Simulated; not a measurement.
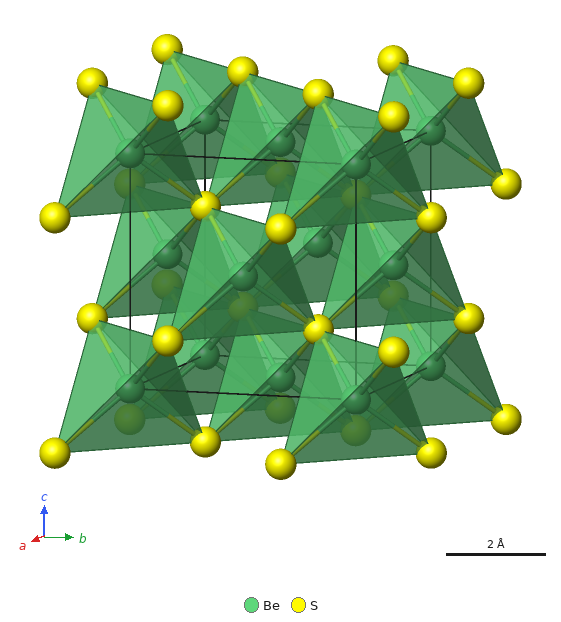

The starting structure (polyhedral view of the cell 4 times as large as that of the calculation, set on its symmetry axes, seen slightly off an axis; polyhedra are completed across the faces of the cell).

## Geometry relaxation, with input and output: BeS

The run: geometry relaxation of BeS (F-43m, 2 atoms in the cell). Method and program: DFT PBE, scalar-relativistic, plane waves, PAW, no spin polarisation.

The structure derives from an entry of the Crystallography Open Database.

Output
```
Engine: dft, aarch64-unknown-linux-gnu
Pseudopotentials: kind: paw
Pseudopotential: Be, paw, valence charge 2, recommended cutoff 420 eV (normal), Be.paw
Pseudopotential: S, paw, valence charge 6, recommended cutoff 420 eV (normal), S.paw
Functional definition: PBE
  parameter kappa = 0.804
  parameter beta = 0.06672455060314922
  exchange = pbe_x(kappa = kappa, mu = beta*pi^2/3)
  correlation = pbe_c(beta = beta)
Crystal: 2 atoms, lattice volume = 28.521 Å³
Basis set: ecut = 420 eV, 537 PW (Γ), exchange–correlation on 48×48×48 points (8 copies of the dense FFT grid, shifted against one another)
Bands: 8, of which v1, the nominal top of the filled ones, is band 4 counted from 1 (3 counted from 0)
Symmetry: 24 space group operations
Space group: F-43m (ITA 216), of the structure as read, at distance tolerance 3.1e-5 Å
k-points: 29 of 512 (time reversal used)
Non-local potential: Be, projectors of the file, l = 0: 2, l = 1: 2, l = 2: 1
Non-local potential: S, projectors of the file, l = 0: 2, l = 1: 2, l = 2: 2
PAW form: soft (Blöchl's): semilocal exchange-correlation on the pseudo side does not see the compensation charge
PAW one-centre angular grid: Be, 110 points (default); XC on 64 Gauss nodes
PAW one-centre angular grid: S, 110 points (default); XC on 64 Gauss nodes
Initial density: superposition of atomic densities (neutral atoms: chi_scale 0, normalization atom), corrected by the library's trained network
Initial wavefunctions: pseudopotential atomic-orbital guess
Functional: x = pbe(κ = 0.804, μ = 0.2195149727645171), c = pbe(β = 0.06672455060314922)
SCF iter   1: F=—  HF=-996.963646 eV  |F-HF|=—  |Δ(HF+E_count)|=         —  Δρ=7.58e-4  dr2=1.58e-4  ethr=1.77e-3  ⟨swp⟩=5.6  Hψ=1929  notcnv=0
preconditioner: auto → none  [insulator: Δε(μ)=3.109 eV  Ē_g=12.793 eV  σ=0.020 eV  W_gap=1.00  n_scr=0 (ndim 8)  ℏωp=19.7 eV  f_vac=0.000  D(μ)=0.00/eV (n_scr^D=0)  ε∞_Penn≈3.4]
SCF iter   2: F=—  HF=-996.963190 eV  |F-HF|=—  |Δ(HF+E_count)|=   4.56e-4  Δρ=4.91e-4  dr2=6.75e-5  ethr=1.98e-6  ⟨swp⟩=2.2  Hψ=654  notcnv=0
SCF iter   3: F=—  HF=-996.963223 eV  |F-HF|=—  |Δ(HF+E_count)|=   3.33e-5  Δρ=1.76e-4  dr2=3.86e-6  ethr=8.43e-7  ⟨swp⟩=2.3  Hψ=339  notcnv=0
SCF iter   4: F=—  HF=-996.963255 eV  |F-HF|=—  |Δ(HF+E_count)|=   3.21e-5  Δρ=5.73e-5  dr2=6.84e-7  ethr=4.82e-8  ⟨swp⟩=2.2  Hψ=343  notcnv=0
iter 5 did not close the SCF: its close was put off for the readings that it lacked (scf_convergence_deferred on its scf_iter line)
SCF iter   5: F=-996.963258 eV  HF=-996.963258 eV  |F-HF|=8.48e-9  |Δ(HF+E_count)|=   3.35e-6  Δρ=1.24e-5  dr2=5.04e-8  ethr=8.54e-9  ⟨swp⟩=2.5  Hψ=334  notcnv=0
SCF iter   6: F=-996.963258 eV  HF=-996.963258 eV  |F-HF|=5.28e-10  |Δ(HF+E_count)|=   1.13e-8  Δρ=1.64e-6  dr2=9.08e-10  ethr=6.30e-10  ⟨swp⟩=5.1  Hψ=1164  notcnv=0
SCF 1 converged in 6 iterations: F = -996.963258 eV  dr2 = 9.08e-10
  greatest PAW one-centre occupation: 0.849 electrons in one spin orbital (limit 2), on the S atom at site 1 (counted from 0), in its partial waves of l = 0
relax step   1: F+E_penalty+E_count = -996.96325840 eV  Δ(F+E_penalty+E_count) = +0.000e0 eV  max|allowed force component| = 1.978e-16 eV/Å  Δτ_max = 0.0000 Å  P = +1.545 GPa  Ω = 28.521 Å³  (6 SCF iters, dr2 threshold 1.00e-7 eV, accepted)
Crystal: 2 atoms, lattice volume = 28.787 Å³
Initial density: handed on by an earlier stage of this run
Initial wavefunctions: those handed on with the density
iter 1 solved again at ethr=2.63e-6 eV; its pass at ethr=3.10e-3 eV (dr2=2.11e-4 eV) is discarded
SCF iter   1: F=—  HF=-996.965094 eV  |F-HF|=—  |Δ(HF+E_count)|=         —  Δρ=7.25e-4  dr2=2.06e-4  ethr=2.63e-6  ⟨swp⟩=1.4  Hψ=1911  notcnv=0
preconditioner: auto → none  [insulator: Δε(μ)=3.132 eV  Ē_g=12.739 eV  σ=0.020 eV  W_gap=1.00  n_scr=0 (ndim 8)  ℏωp=19.6 eV  f_vac=0.000  D(μ)=0.00/eV (n_scr^D=0)  ε∞_Penn≈3.4]
SCF iter   2: F=—  HF=-996.965039 eV  |F-HF|=—  |Δ(HF+E_count)|=   5.49e-5  Δρ=2.64e-4  dr2=2.86e-5  ethr=2.58e-6  ⟨swp⟩=1.0  Hψ=232  notcnv=0
SCF iter   3: F=—  HF=-996.965051 eV  |F-HF|=—  |Δ(HF+E_count)|=   1.20e-5  Δρ=5.20e-5  dr2=7.05e-7  ethr=3.57e-7  ⟨swp⟩=2.0  Hψ=348  notcnv=0
SCF iter   4: F=-996.965051 eV  HF=-996.965051 eV  |F-HF|=5.69e-8  |Δ(HF+E_count)|=   1.68e-8  Δρ=1.76e-5  dr2=5.61e-8  ethr=2.50e-9  ⟨swp⟩=9.0  Hψ=1648  notcnv=0
SCF 2 converged in 4 iterations: F = -996.965051 eV  dr2 = 5.61e-8
relax step   2: F+E_penalty+E_count = -996.96505076 eV  Δ(F+E_penalty+E_count) = -1.792e-3 eV  max|allowed force component| = 7.055e-17 eV/Å  Δτ_max = 0.0000 Å  P = +0.643 GPa  Ω = 28.787 Å³  energy of the carried Pulay correction = -1.768e-5 eV  (4 SCF iters, dr2 threshold 2.00e-7 eV, accepted)
Crystal: 2 atoms, lattice volume = 28.979 Å³
iter 1 solved again at ethr=1.35e-6 eV; its pass at ethr=3.10e-3 eV (dr2=1.08e-4 eV) is discarded
SCF iter   1: F=—  HF=-996.965444 eV  |F-HF|=—  |Δ(HF+E_count)|=         —  Δρ=5.13e-4  dr2=1.05e-4  ethr=1.35e-6  ⟨swp⟩=1.4  Hψ=1910  notcnv=0
preconditioner: auto → none  [insulator: Δε(μ)=3.146 eV  Ē_g=12.699 eV  σ=0.020 eV  W_gap=1.00  n_scr=0 (ndim 8)  ℏωp=19.5 eV  f_vac=0.000  D(μ)=0.00/eV (n_scr^D=0)  ε∞_Penn≈3.4]
SCF iter   2: F=—  HF=-996.965434 eV  |F-HF|=—  |Δ(HF+E_count)|=   9.33e-6  Δρ=1.88e-4  dr2=1.49e-5  ethr=1.32e-6  ⟨swp⟩=1.0  Hψ=232  notcnv=0
SCF iter   3: F=—  HF=-996.965432 eV  |F-HF|=—  |Δ(HF+E_count)|=   2.03e-6  Δρ=3.88e-5  dr2=3.90e-7  ethr=1.86e-7  ⟨swp⟩=2.1  Hψ=349  notcnv=0
SCF iter   4: F=-996.965432 eV  HF=-996.965432 eV  |F-HF|=3.35e-8  |Δ(HF+E_count)|=   2.61e-8  Δρ=1.31e-5  dr2=3.17e-8  ethr=2.50e-9  ⟨swp⟩=9.0  Hψ=1633  notcnv=0
SCF 3 converged in 4 iterations: F = -996.965432 eV  dr2 = 3.17e-8
  greatest PAW one-centre occupation: 0.848 electrons in one spin orbital (limit 2), on the S atom at site 1 (counted from 0), in its partial waves of l = 0
relax step   3: F+E_penalty+E_count = -996.96543245 eV  Δ(F+E_penalty+E_count) = -3.817e-4 eV  max|allowed force component| = 3.816e-17 eV/Å  Δτ_max = 0.0000 Å  P = +0.015 GPa  Ω = 28.979 Å³  energy of the carried Pulay correction = -3.038e-5 eV  (4 SCF iters, dr2 threshold 2.00e-7 eV, accepted)
Initial wavefunctions: pseudopotential atomic-orbital guess (no wavefunctions were taken with the density)
iter 1 solved again at ethr=8.38e-7 eV; its pass at ethr=3.10e-3 eV (dr2=6.70e-5 eV) is discarded
SCF iter   1: F=—  HF=-996.965444 eV  |F-HF|=—  |Δ(HF+E_count)|=         —  Δρ=1.45e-5  dr2=3.24e-8  ethr=8.38e-7  ⟨swp⟩=2.2  Hψ=2544  notcnv=0
eigensolver tolerance schedule: the retry pair's looser diagonalisation over-reported the residual by 2067.16 of it (diagonalisation noise at 1.27 of the residual, at the tolerance the schedule requests for it); recorded, not acted on — ethr = c·dr2/N_el stays at c = 1.0e-1
preconditioner: auto → none  [insulator: Δε(μ)=3.145 eV  Ē_g=12.698 eV  σ=0.020 eV  W_gap=1.00  n_scr=0 (ndim 8)  ℏωp=19.5 eV  f_vac=0.000  D(μ)=0.00/eV (n_scr^D=0)  ε∞_Penn≈3.4]
SCF iter   2: F=—  HF=-996.965461 eV  |F-HF|=—  |Δ(HF+E_count)|=   1.74e-5  Δρ=8.03e-6  dr2=9.37e-9  ethr=4.05e-10  ⟨swp⟩=2.1  Hψ=354  notcnv=0
SCF iter   3: F=—  HF=-996.965461 eV  |F-HF|=—  |Δ(HF+E_count)|=   2.93e-8  Δρ=1.07e-6  dr2=3.22e-10  ethr=1.17e-10  ⟨swp⟩=2.6  Hψ=349  notcnv=0
SCF iter   4: F=—  HF=-996.965461 eV  |F-HF|=—  |Δ(HF+E_count)|=  5.91e-12  Δρ=4.56e-7  dr2=3.36e-11  ethr=4.02e-12  ⟨swp⟩=2.0  Hψ=323  notcnv=0
SCF iter   5: F=-996.965461 eV  HF=-996.965461 eV  |F-HF|=1.71e-12  |Δ(HF+E_count)|=  1.77e-11  Δρ=9.48e-8  dr2=3.18e-12  ethr=1.00e-12  ⟨swp⟩=5.1  Hψ=817  notcnv=0
SCF 4 converged in 5 iterations: F = -996.965461 eV  dr2 = 3.18e-12
relax step   4: F+E_penalty+E_count = -996.96546124 eV  Δ(F+E_penalty+E_count) = -2.878e-5 eV  max|allowed force component| = 7.980e-17 eV/Å  Δτ_max = 0.0000 Å  P = +0.017 GPa  Ω = 28.979 Å³  stress off target by 1.70e-2 GPa  SCF on the basis re-selected at this cell (its energy is not comparable with the rows above)  (5 SCF iters)
```

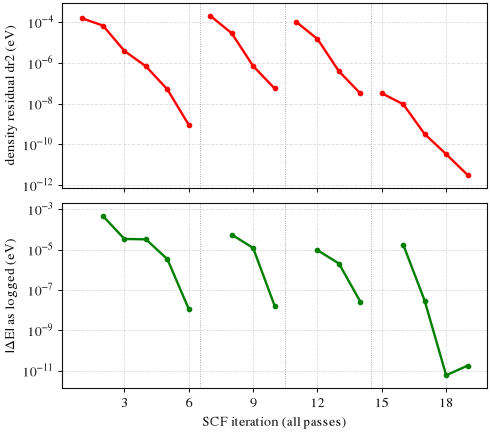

Convergence of the self-consistent field: density residual dr2 and size of the energy change against the SCF iteration. The dotted lines part the SCF passes of the relaxation: geometry steps, rejected trials and re-solves on a re-selected basis. The passes take 6, 4, 4 and 5 iterations.

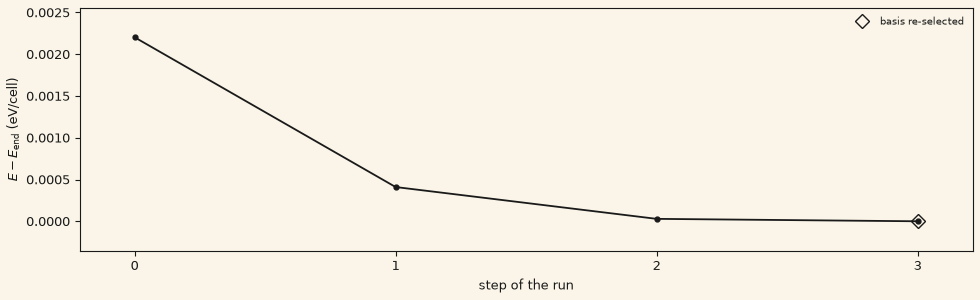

Progress of the relaxation, step by step (the first geometry is step 0 here and step 1 in the log).

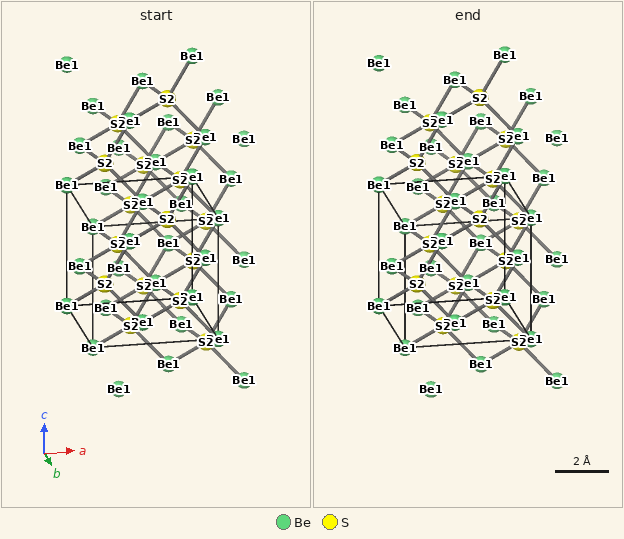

Before (left) and after (right) the relaxation, at one scale (ball-and-stick view of the cell 4 times as large as that of the calculation, set on its symmetry axes, repeated 1 × 2 × 2, seen at an oblique angle). After 2 geometry steps the energy has fallen by 2.2 meV per cell of the calculation. All forces vanish by symmetry, so only the cell relaxes. Pressure: 1.55 GPa at the start and 0.02 GPa at the end. The atoms keep their places relative to the cell (all moves are under 0.005 Å). The volume changes by +1.6 %, with a = b = c 4.850 → 4.876 Å (+0.5 %). Among the contacts that change: Be1–S2 2.100 → 2.111 Å. The space group stays F-43m (No. 216). A last SCF at the same geometry on a re-selected plane-wave basis shifts the energy by next to nothing (0.0 meV per cell of the calculation). (Atoms are counted from 1 in the order of the input.)

```
basis re-selected at this cell: Δ(F+E_penalty+E_count) = -2.878e-5 eV, ΔP = +0.002 GPa vs the last step (what re-selecting the basis moved, of the pressure what is left beyond the Pulay correction that the steps carried, after the strain that the cell walked since its last selection, with what the two solves' SCF thresholds leave and, on support functions, any second-order correction that the steps lacked; it is no measure of the basis error at this ecutwfc). This SCF's stress stands 1.70e-2 GPa from its target on what of the cell is left free (relax.cell.stress_tol is 5.00e-2 GPa) and its largest allowed force component is 7.98e-17 eV/Å (relax.f_tol is 5.00e-3 eV/Å): within both
SCF converged after 5 iterations
Free energy (F): -996.965461 eV
Harris-Foulkes:  -996.965461 eV  (|F-HF|=1.71e-12)
Internal energy: -996.965461 eV  (E = F + TS)
E sigma→0 (E₀):  -996.965461 eV
Fermi energy:    6.730319 eV
--- Per-component energies (eV) ---
  E_band       = 0.479290
  E_kinetic    = 127.856178
  E_local      = -117.432284  (includes V_loc(G=0)·N_el)
  E_nonlocal   = 32.722338
  E_hartree    = 36.169789
  E_xc         = -117.136822
  E_vxc        = -108.607082  (∫ρ·V_xc dr)
  E_paw        = -659.918364  (= ΣΔE_a)
  E_vpaw       = -6.399453  (= ΣTr[D̂ρ^β])
  E_aug_tail   = 0.000001  (compensation charges beyond the density's cutoff)
  E_ewald      = -299.226297
  E_smearing   = -0.000000  (= −TS)
  E_closure    = -0.000000  (closes the sum)
  Σ components = -996.965461   (vs F -996.965461, Δ=0.00e0)
--- Forces (eV/Å), atoms counted from 1 ---
  atom   1  Be     0.00000000     0.00000000     0.00000000
  atom   2  S      0.00000000     0.00000000     0.00000000
  max |Σ_I F_I| component: 2.29e-16 eV/Å
--- Stress (GPa, compression-positive) ---
        0.017014      -0.000000      -0.000000
       -0.000000       0.017014       0.000000
       -0.000000       0.000000       0.017014
  P = ⅓ Tr σ = 0.0170 GPa (0.170 kbar)
--- Band table (eV; the first three rows and the last of 29) ---
  k-point 0: bands = ["-8.4276", "5.1579", "5.1579", "5.1579", "10.8160", "10.8160", "10.8160", "10.9110"]
  k-point 1: bands = ["-8.2541", "3.9759", "4.9638", "4.9638", "10.7150", "11.1637", "11.1637", "12.2063"]
  k-point 2: bands = ["-7.7771", "1.9067", "4.5751", "4.5751", "10.6541", "11.6992", "11.6992", "14.3013"]
  k-point 28: bands = ["-6.2819", "0.9656", "1.3742", "1.8887", "11.6042", "13.2240", "13.5271", "13.8926"]
--- Relaxed structure (3 steps of the walk, 3 accepted, 1 SCFs on fresh bases) ---
  F+E_penalty+E_count = -996.96546124 eV   max|allowed force component| = 7.980e-17 eV/Å   (the final SCF, on the basis selected at the relaxed cell)
  cell:  # Å, volume = 28.9793 Å³
    - [2.1400562538161475e-33, 2.43791890677392, 2.43791890677392]
    - [2.43791890677392, 3.10817694006631e-33, 2.43791890677392]
    - [2.43791890677392, 2.43791890677392, 1.8852876521713686e-33]
  atoms:
    - { symbol: Be, position: [3.9709895760561583e-35, -2.0516779476290145e-34, -4.301905374060836e-34] }
    - { symbol: S, position: [0.75, 0.75, 0.75] }
```

Trajectory as extended XYZ (Å, eV, eV/Å), 4 frames, from step=1 to step=4
```
2
Lattice="0.0000 2.4250 2.4250 2.4250 0.0000 2.4250 2.4250 2.4250 0.0000" Properties=species:S:1:pos:R:3:forces:R:3 step=1 energy=-996.96326 pressure_GPa=1.55
Be    0.0000    0.0000    0.0000    0.0000   0.0000   0.0000
S     3.6375    3.6375    3.6375    0.0000   0.0000   0.0000
2
Lattice="0.0000 2.4325 2.4325 2.4325 0.0000 2.4325 2.4325 2.4325 0.0000" Properties=species:S:1:pos:R:3:forces:R:3 step=2 energy=-996.96505 pressure_GPa=0.64
Be    0.0000    0.0000    0.0000    0.0000   0.0000   0.0000
S     3.6488    3.6488    3.6488    0.0000   0.0000   0.0000
2
Lattice="0.0000 2.4379 2.4379 2.4379 0.0000 2.4379 2.4379 2.4379 0.0000" Properties=species:S:1:pos:R:3:forces:R:3 step=3 energy=-996.96543 pressure_GPa=0.01
Be    0.0000    0.0000    0.0000    0.0000   0.0000   0.0000
S     3.6569    3.6569    3.6569    0.0000   0.0000   0.0000
2
Lattice="0.0000 2.4379 2.4379 2.4379 0.0000 2.4379 2.4379 2.4379 0.0000" Properties=species:S:1:pos:R:3:forces:R:3 step=4 energy=-996.96546 pressure_GPa=0.02
Be    0.0000    0.0000    0.0000    0.0000   0.0000   0.0000
S     3.6569    3.6569    3.6569    0.0000   0.0000   0.0000
```

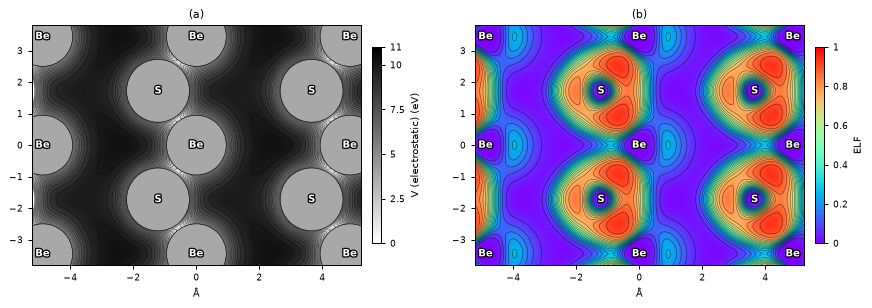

(a) electrostatic potential (local pseudopotential plus Hartree) felt by an electron; (b) electron localisation function on the (101) plane of the conventional cell. Grey discs, where drawn, cover atomic cores. The section cuts through Be and S sites. Be–S (2.11 Å): the ELF peaks at about 0.95 between the atoms, which marks a shared but strongly polarised pair. Outside the cores the potential energy rises away from the atoms and is highest about 2.1 Å from the nearest atoms; outside the discs it spans about 10 eV, and its zero is arbitrary. The fields are those of the smooth PAW valence density.

The run was set up as follows.

Input file
```yaml
crystal:
  lattice:
    - [0.0, 2.425, 2.425]
    - [2.425, 0.0, 2.425]
    - [2.425, 2.425, 0.0]
  atoms:
    - { symbol: Be, position: [0.0, 0.0, 0.0] }
    - { symbol: S, position: [0.75, 0.75, 0.75] }
basis:
  ecutwfc: 420
kpoints:
  mp_grid: { grid: [8, 8, 8] }
hamiltonian:
  xc: pbe
scf:
  occupations: { method: gaussian, width: 0.02 }
output:
  forces: true
  stress: true
  eigenvalues: true
  write_density: true
  write_potential: true
  elf: true
  volumetric_format: npy
relax:
  adjacent_minimum: "off"
  f_tol: 0.005
  max_steps: 80
  cell: { stress_tol: 0.05 }
```

Launched with:
```bash
dft run input.yaml --threads 2 --pin off --max-ram 5120MiB --backend cpu --events-out ev --progress --plain --runs-dir out
```

Summary

- outcome: converged
- space group (tolerance 0.01 Å): F-43m (216)
- electrons treated: 8
- free energy: −996.9655 eV
- Fermi energy: 6.730 eV
- gap on the k-point mesh: 3.14 eV
- pressure: 0.02 GPa
- final volume: 28.98 Å³
- largest force (length of the vector) at the end: under 0.001 eV/Å
- final cell: a = 3.448 Å, b = 3.448 Å, c = 3.448 Å, α = 60.00°, β = 60.00°, γ = 60.00°
- hardware: 2 threads of Arm Neoverse V2, 24 GiB of memory available, shared host
- wall time: 1.8 s (CPU time 3.4 s)
- peak memory: 0.28 GiB
